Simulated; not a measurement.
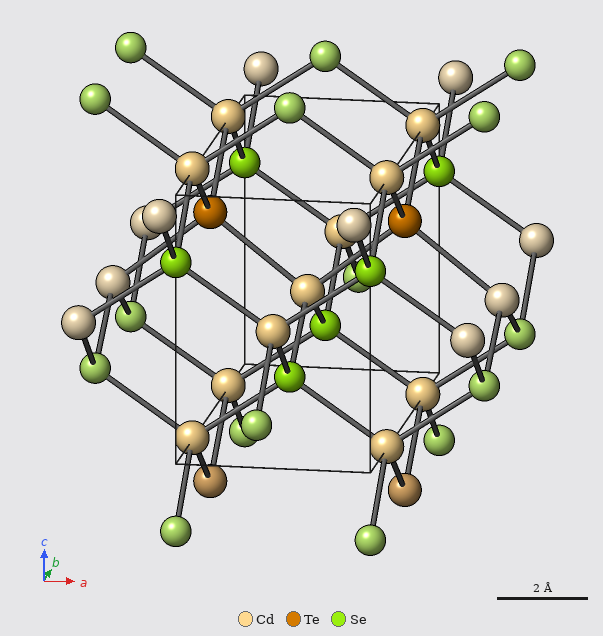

The image is a ball-and-stick drawing of a crystal, viewed slightly off an axis. The wireframe shows the conventional unit cell. Atoms just outside the outline that bond to atoms inside are added, in fainter colours.

Cd$_{4}$TeSe$_{3}$, space group Pmm2 (No. 25), a = 4.417 Å, b = 8.833 Å, c = 6.222 Å, α = 90.00°, β = 90.00°, γ = 90.00°. The initial geometry was a structure listed in the Materials Project. Earlier steps of the study, as a rule a relaxation of our own, may have changed the cell and positions, so they can lie some per cent off the listed ones. It went into a calculation with the program.

This one geometry was computed with an electronic-structure code (DFT, plane waves, PAW) at five levels of theory: PBE, PBE with spin-orbit coupling, r2SCAN, HSE06 and PBE0. It was relaxed beforehand with r2SCAN.

### How does the band gap change with the level of theory?

PBE with spin-orbit coupling: a gap of 0.26 eV, direct; PBE: a gap of 0.38 eV, direct; r2SCAN: a gap of 0.85 eV, direct; HSE06: a gap of 1.26 eV, direct; PBE0: a gap of 1.88 eV, direct.

### Collect the results in a table.

| level | cutoff (eV) | k-mesh of the run's cell | gap (eV) | pressure (GPa) |
| --- | --- | --- | --- | --- |
| PBE | 420 | 6×4×4 | 0.38 | 1.3 |
| PBE with spin-orbit coupling | 420 | 6×4×4 | 0.26 | 1.3 |
| r2SCAN | 500 | 6×4×4 | 0.85 | 0.0 |
| HSE06 | 420 | 4×2×2 | 1.26 | 0.2 |
| PBE0 | 420 | 4×2×2 | 1.88 | 0.1 |

Gaps are taken on the k-mesh, the band path or extra points of each run.

Run times: 5 timed runs behind this (inputs of 8 atoms) needed 26 s to 2.4 min of wall time each (median 1.9 min), on 4 threads of Intel Xeon 6975P-C (Granite Rapids). For example: r2SCAN single point, 26 s; PBE band structure, 28 s; PBE0 single point, 2.4 min; HSE06 single point, 2.4 min. The times give a sense of scale, and aren't a controlled comparison. The hosts were shared, and the program was a development build.
